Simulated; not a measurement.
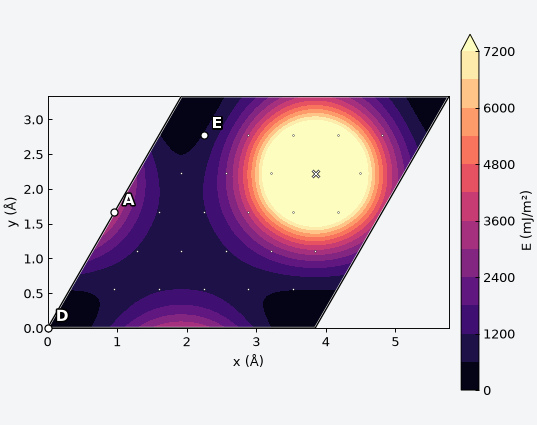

GeSe (Fm-3m, No. 225; 6 atoms in the cell). 
- Gamma surface: rigid slide across a plane, one fault a cell; the plane is (1 1 1) of the conventional cell, and the faces at the cut hold Ge and Se.
- Places are given modulo a cell vector. The map is drawn in real space over the plane of the slide.
- Nothing is relaxed (rigid halves, spacing across the cut fixed).
- Grid: 6 × 6 points; 9 points were computed and 26 follow by symmetry. At 1 point there is no value (left out of the scan, as a rule where atoms come close).
- Energies are in mJ/m², from the lowest grid point.
- The band gap closes in part of the range.
- These are results of an electronic-structure code, DFT LDA+D3(BJ), scalar-relativistic, plane waves, PAW, not measurements. Settings: cutoff 420 eV, k-mesh 10×10×4 in the order of the run's cell vectors, gaussian smearing 0.05 eV, no spin polarisation.

The picture shows filled contours, crosses at grid points without a value, dots at the grid points, the outline of one cell of the plane, one colour for all values above the top of the scale, lettered points. Between grid points the surface is interpolated.

Question: Rank the lettered points by energy, lowest first.

Answer: D (0 mJ/m²), E (611 mJ/m²), A (3622 mJ/m²).

PAW datasets: the set soft_1.

Timing: the run behind this (6 atoms in its input) needed 18 min on 2 threads of Arm Neoverse N1. Command: `dft run input.yaml --threads 2 --pin off --max-ram 4096MiB --backend cpu --events-out ev --progress --plain --runs-dir out`. The host was shared with other jobs. The program was a development build.
